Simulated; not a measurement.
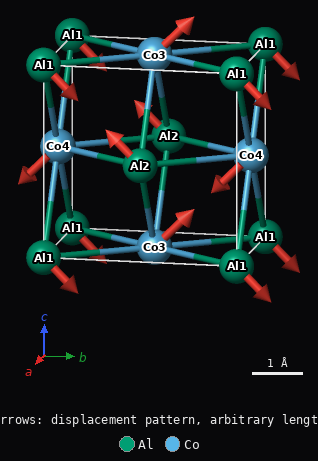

The lowest mode of crystalline AlCo, space group Pm-3m (No. 221), at the zone centre of a doubled cell. The red arrows are the displacements of the atoms (eigenvector over the root of the mass), of arbitrary overall length and sign. The picture is a ball-and-stick view of the cell of the calculation, seen slightly off an axis.

All numbers below come from an electronic-structure code, DFT PBEsol, scalar-relativistic, plane waves, PAW. Settings: plane-wave cutoff 420 eV; k-point mesh 22 × 16 × 16; occupations gaussian; smearing width 0.15 eV; no spin polarisation.

Is this crystal at a minimum with respect to the drawn distortion?

Yes: this softest mode has a real frequency, and so have all others here. That speaks for this wave vector alone: the rest of the zone isn't judged here. This is a doubly degenerate mode (one member of the set is drawn) at 192 cm⁻¹, the lowest level (the three translations aside). Atoms of one kind move against one another, with no net shift of any sublattice; the kinetic energy is shared as Co 76 %, Al 24 %. It changes sign from one half of the doubled cell to the other: it belongs to the zone boundary, q = (0, 1/2, 1/2) in the reciprocal vectors of the undoubled cell.

Limits of the set-up: an element that often carries a moment was run without spin polarisation.

Cost: the PBEsol phonon run behind this took 3.5 min of wall time on 2 threads of Intel Xeon Platinum 8259CL (Skylake/Cascade Lake), with a peak memory of 1.3 GiB. Launch command: `dft run input.yaml --threads 2 --pin off --max-ram 5120MiB --backend cpu --events-out ev --progress --plain --runs-dir out`. The host was shared, and the program was a development build.
